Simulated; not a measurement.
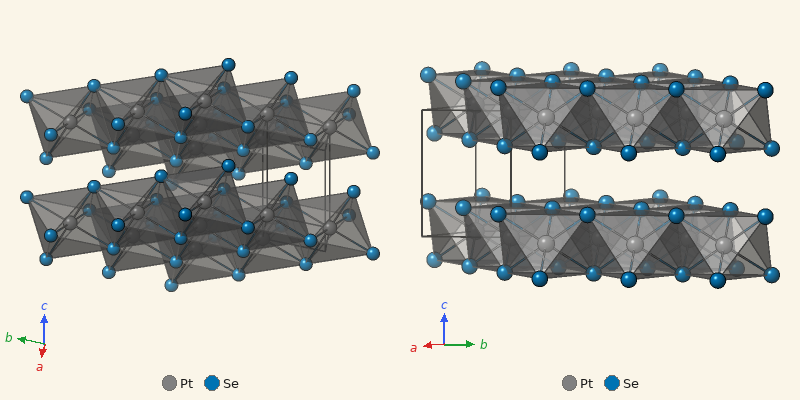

Polyhedra are drawn about Pt (bonds: Pt–Se below 2.8 Å); other atoms are plain spheres. Two views of the same piece.

PtSe2 (space group P-3m1, No. 164): a calculation's input that goes back to an entry of the Crystallography Open Database (an earlier step may have relaxed or displaced it).

Sharing among the drawn polyhedra:

| site | polyhedron | corner-sharing neighbours | edge-sharing | face-sharing | bond (Å) |
| --- | --- | --- | --- | --- | --- |
| Pt | PtSe6 octahedron | 0 | 6 | 0 | 2.51 |

They form layers of edge-sharing octahedra parallel to (001).

Timing: the HSE06 single point behind this (3 atoms in its input) took 15 s of wall time on 4 threads (processor not recorded). The program was a development build.
